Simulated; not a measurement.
Consider TiIn15O24 (cell charge +1, with a compensating background) (cell with a defect).

The calculation's input:

```
crystal:
  lattice:
    - [-5.5752347576, -3.2188632881, 4.9190318982]
    - [5.5752347576, -3.2188632881, 4.9190318982]
    - [0.0, 6.4377265762, 4.9190318982]
  atoms:
    - { symbol: Ti, position: [0.6437534152, 0.6437534152, 0.6437534152] }
    - { symbol: In, position: [0.1422725114, 0.1429493642, 0.6416225286] }
    - { symbol: In, position: [0.1429493642, 0.6416225286, 0.1422725114] }
    - { symbol: In, position: [0.6416225286, 0.1422725114, 0.1429493642] }
    - { symbol: In, position: [0.8590776602, 0.8590776602, 0.8590776602] }
    - { symbol: In, position: [0.3579839242, 0.3593941195, 0.8539991894] }
    - { symbol: In, position: [0.3593941195, 0.8539991894, 0.3579839242] }
    - { symbol: In, position: [0.8539991894, 0.3579839242, 0.3593941195] }
    - { symbol: In, position: [0.3573992523, 0.3573992523, 0.3573992523] }
    - { symbol: In, position: [0.8575327651, 0.8578318525, 0.3587883083] }
    - { symbol: In, position: [0.8578318525, 0.3587883083, 0.8575327651] }
    - { symbol: In, position: [0.3587883083, 0.8575327651, 0.8578318525] }
    - { symbol: In, position: [0.142922796, 0.142922796, 0.142922796] }
    - { symbol: In, position: [0.6393334852, 0.6447947667, 0.1350064752] }
    - { symbol: In, position: [0.6447947667, 0.1350064752, 0.6393334852] }
    - { symbol: In, position: [0.1350064752, 0.6393334852, 0.6447947667] }
    - { symbol: O, position: [0.6016177414, 0.248074892, 0.399014215] }
    - { symbol: O, position: [0.1036480815, 0.7484565243, 0.4012714419] }
    - { symbol: O, position: [0.1018102527, 0.249735154, 0.8968505928] }
    - { symbol: O, position: [0.6048010648, 0.7494556043, 0.8880118632] }
    - { symbol: O, position: [0.248074892, 0.399014215, 0.6016177414] }
    - { symbol: O, position: [0.7494556043, 0.8880118632, 0.6048010648] }
    - { symbol: O, position: [0.7484565243, 0.4012714419, 0.1036480815] }
    - { symbol: O, position: [0.249735154, 0.8968505928, 0.1018102527] }
    - { symbol: O, position: [0.399014215, 0.6016177414, 0.248074892] }
    - { symbol: O, position: [0.8968505928, 0.1018102527, 0.249735154] }
    - { symbol: O, position: [0.8880118632, 0.6048010648, 0.7494556043] }
    - { symbol: O, position: [0.4012714419, 0.1036480815, 0.7484565243] }
    - { symbol: O, position: [0.4303020393, 0.7375623112, 0.600424908] }
    - { symbol: O, position: [0.8945147014, 0.2480717522, 0.6033903691] }
    - { symbol: O, position: [0.8949643162, 0.7464971077, 0.1063982087] }
    - { symbol: O, position: [0.3985988277, 0.2527876622, 0.0990779542] }
    - { symbol: O, position: [0.600424908, 0.4303020393, 0.7375623112] }
    - { symbol: O, position: [0.1063982087, 0.8949643162, 0.7464971077] }
    - { symbol: O, position: [0.0990779542, 0.3985988277, 0.2527876622] }
    - { symbol: O, position: [0.6033903691, 0.8945147014, 0.2480717522] }
    - { symbol: O, position: [0.7375623112, 0.600424908, 0.4303020393] }
    - { symbol: O, position: [0.2527876622, 0.0990779542, 0.3985988277] }
    - { symbol: O, position: [0.2480717522, 0.6033903691, 0.8945147014] }
    - { symbol: O, position: [0.7464971077, 0.1063982087, 0.8949643162] }
  host:
    lattice:
      - [2.7876173788, 1.6094316441, 4.9190318982]
      - [-2.7876173788, 1.6094316441, 4.9190318982]
      - [0.0, -3.2188632881, 4.9190318982]
    atoms:
      - { symbol: In, position: [0.6427971166, 0.6427971166, 0.6427971166] }
      - { symbol: In, position: [0.8572028834, 0.8572028834, 0.8572028834] }
      - { symbol: In, position: [0.3572028834, 0.3572028834, 0.3572028834] }
      - { symbol: In, position: [0.1427971166, 0.1427971166, 0.1427971166] }
      - { symbol: O, position: [0.0465672034, 0.75, 0.4534327966] }
      - { symbol: O, position: [0.75, 0.4534327966, 0.0465672034] }
      - { symbol: O, position: [0.4534327966, 0.0465672034, 0.75] }
      - { symbol: O, position: [0.9534327966, 0.25, 0.5465672034] }
      - { symbol: O, position: [0.5465672034, 0.9534327966, 0.25] }
      - { symbol: O, position: [0.25, 0.5465672034, 0.9534327966] }
total_charge: 1
basis:
  ecutwfc: 420
  xc_grid: 2
kpoints:
  mp_grid: { grid: [2, 2, 2], shift: [0.5, 0.5, 0.5] }
hamiltonian:
  xc: pbe
scf:
  occupations: { method: gaussian, width: 0.02 }
output:
  forces: true
  stress: false
  eigenvalues: true
  charged_corrections:
    defect_position: [0.64279712, 0.64279712, 0.64279712]
    epsilon: [[12.976, 0.0, 0.0], [0.0, 12.976, 0.0], [0.0, 0.0, 16.5157]]
  write_density: true
  write_potential: true
  elf: true
  volumetric_format: npy
relax:
  adjacent_minimum: "off"
  f_tol: 0.03
  max_steps: 40
```

Run with:

```sh
dft run input.yaml --threads 8 --pin off --max-ram 16384MiB --backend cpu --events-out ev --progress --plain --runs-dir out
```

The fields are those of the run's last geometry, not of the input's.

Computed without spin polarisation.

All numbers below come from DFT PBE, scalar-relativistic, plane waves, PAW.

Question: What can the converged valence pseudo-density and electron localisation function tell about the bonding?

Answer: Ti–O (1.90 Å): the density is about 0.84 e/Å³ at the midpoint; the ELF peaks at about 0.80 in the valence shell of O, 0.6 Å from its nucleus, and is about 0.25 at the midpoint (no localised pair shows between them).
In–O (2.14 Å): the density is about 0.54 e/Å³ at the midpoint; the ELF peaks at about 0.80 in the valence shell of O, 0.6 Å from its nucleus, and is about 0.15 at the midpoint; no shared electron pair shows on this line.
In–O (2.18 Å): the density is about 0.49 e/Å³ at the midpoint; the ELF peaks at about 0.80 in the valence shell of O, 0.6 Å from its nucleus, and is about 0.15 at the midpoint (no localised pair shows between them).

Question: Does the calculation make it a metal, or give it a gap?

Answer: It is gapped, with a Kohn–Sham gap of 2.4 eV on the k-point mesh (the band edges may lie off the mesh, which would make the gap smaller).

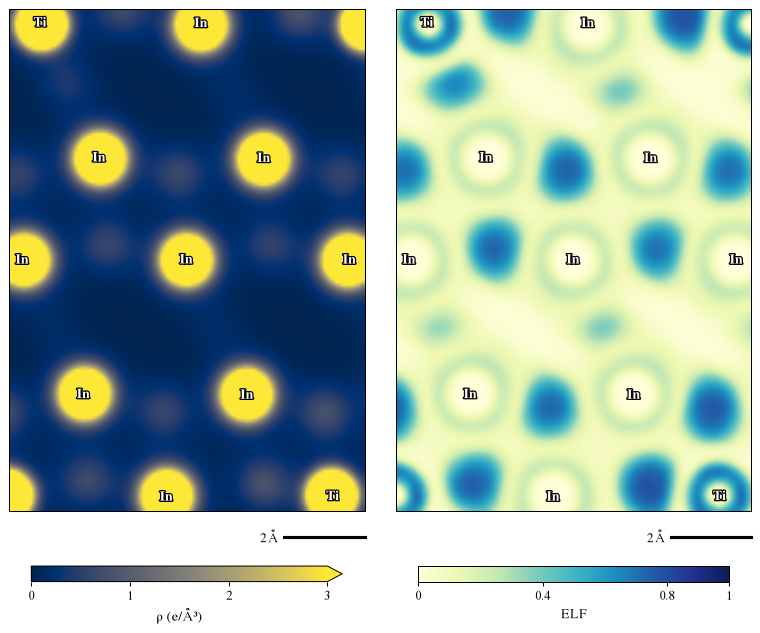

Computed valence pseudo-density and electron localisation function on the (011̄) plane of the calculation cell, in this order. Atoms just off the plane (O, 0.8 Å away) can leave unmarked features too.

In a PAW calculation such maps are meaningful between the atoms, not at the nuclei.

Timing: the PBE relaxation behind this (40 atoms in its input) needed 42 s (wall time) on 8 threads of Arm Neoverse V1, with a peak memory of 1.5 GiB. The machine was shared, so the time is rough. The program was a development build.
